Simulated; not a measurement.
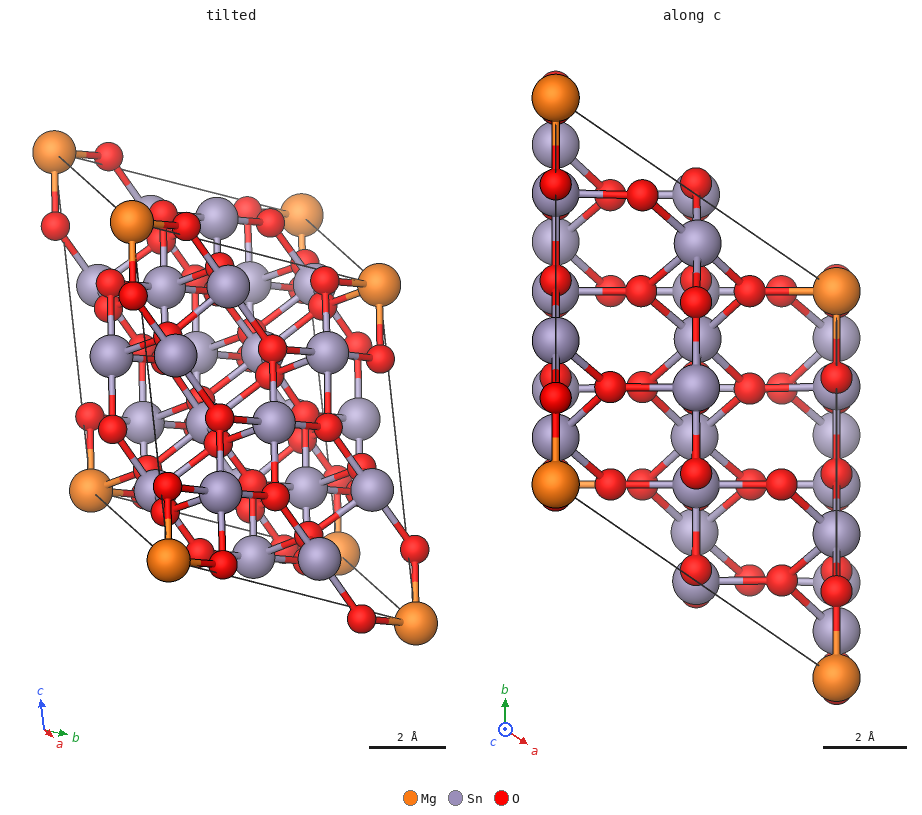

A ball-and-stick rendering, viewed slightly off an axis and along the c axis. The wireframe shows the simulation cell. Cell: a = 9.410 Å, b = 9.410 Å, c = 9.410 Å, α = 93.02°, β = 118.26°, γ = 118.29°.

The structure is one of MgSn$_{15}$O$_{32}$. The cell comprises 1 formula unit: 1 Mg, 15 Sn, 32 O. Each Mg atom is coordinated by six O in a distorted octahedral arrangement at about 2.1 Å. Each Sn atom is coordinated by six O in a distorted octahedral arrangement at about 2.0 to 2.1 Å. The bonds build a three-dimensional framework.

The model was built from a structure listed in the Materials Project, repeated into a supercell with a point defect put in. The atoms were relaxed in a fixed cell with the program, DFT PBE, scalar-relativistic, plane waves, PAW.

Run time: the PBE relaxation behind this (48 atoms in its input) took 76 s on 4 threads of Arm Neoverse V1, with a peak memory of 2.8 GiB. The host was shared with other jobs. The program was a development build.
